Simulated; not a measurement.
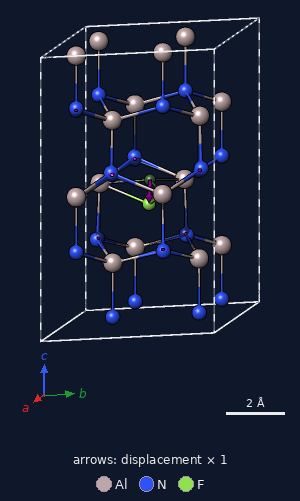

A relaxation of a defect cell of composition Al16N16F (cell charge −1). The starting structure is drawn faded, the final one solid; purple arrows show the displacements, at their true length.

A ball-and-stick model of the cell of the calculation (origin shifted), seen slightly off an axis.

Case: F interstitial, charge -1, atoms relaxed.

All numbers below come from an electronic-structure code, DFT PBE, scalar-relativistic, plane waves, PAW. Settings: plane-wave cutoff 420 eV; k-point mesh 2 × 2 × 2; occupations gaussian; smearing width 0.02 eV; no spin polarisation; atoms relaxed in a fixed cell; force threshold 0.02 eV/Å; at most 60 steps.

Question: Which element moves most?

Answer: Fluorine: up to 0.86 Å, against 0.14 Å for nitrogen.

Question: Describe the change and its energy.

Answer: After 5 accepted moves (6 points after the start) the energy has fallen by 5.362 eV per cell of the calculation. The largest force component goes from 8.4 to 0.017 eV/Å. 1 step only repeated the SCF at the same geometry. The F atom moves most: 0.86 Å along −c. By element the largest moves are F 0.86 Å, N 0.14 Å, Al 0.07 Å. The cell doesn't change. Among the contacts that change: Al–F 1.755 → 1.881 Å, Al–N 1.915 → 1.999 Å, Al–N 1.902 → 1.838 Å, Al–N 1.915 → 1.855 Å. Bond angles that change, for instance: N–Al–F 97.5° → 72.9°, N–Al–F 97.2° → 72.9°, N–Al–F 154.3° → 177.3°. The run took 42 s on 4 threads of Arm Neoverse V2, with other jobs on the host, peak memory 1.1 GiB.

Limits of the set-up: the periodic images lie only 6.3 Å apart, so the values are limited by the cell's size; the cell is charged, on a uniform background, and energies carry no finite-size correction.
